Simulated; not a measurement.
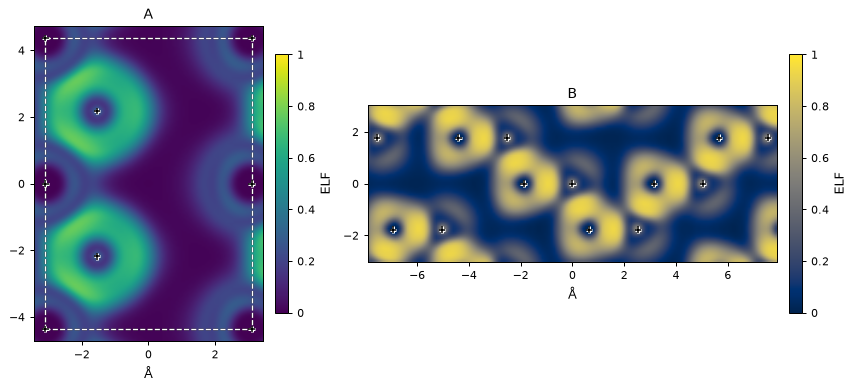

The ELF of 2 systems, each on a plane through atoms (crosses mark nuclei in the plane).

The calculation used an electronic-structure code, DFT r2SCAN, scalar-relativistic, plane waves, PAW.

System 1: SiC, the (110) plane of the conventional cell. Space group P6₃mc; a cell that goes back to a database of computed crystals (as listed there, or changed since), not necessarily the ambient phase.

```
Si C
1.0
     3.07847    0.00000    0.00000
    -1.53924    2.66603    0.00000
     0.00000    0.00000   15.10692
Si C
6 6
Direct
  0.33333 0.66667 0.83299
  0.66667 0.33333 0.33299
  0.66667 0.33333 0.66650
  0.33333 0.66667 0.16650
  0.00000 0.00000 0.49972
  0.00000 0.00000 0.99972
  0.00000 0.00000 0.87437
  0.00000 0.00000 0.37437
  0.33333 0.66667 0.70800
  0.66667 0.33333 0.20800
  0.66667 0.33333 0.54153
  0.33333 0.66667 0.04153
```

System 2: InAs, the (101) plane of the conventional cell. Space group F-43m.

Match each panel to its system.

Panel A is system 2, InAs: the plane holds In and As. In–As (2.68 Å): the ELF peaks at about 0.75 between the atoms. Panel B is system 1, SiC: the plane holds Si and C. Si–C (1.88 Å): the ELF peaks at about 0.95 between the atoms (localised, covalent bonding).

Time and hardware: of two timed runs behind this (r2SCAN single point; inputs of 2 to 12 atoms), the shorter took 15 s of wall time and the longer 61 s, on 1 to 8 threads of Intel Xeon Platinum 8375C (Ice Lake) or Intel Xeon at 2.7 GHz. The hosts were shared, and the program was a development build.
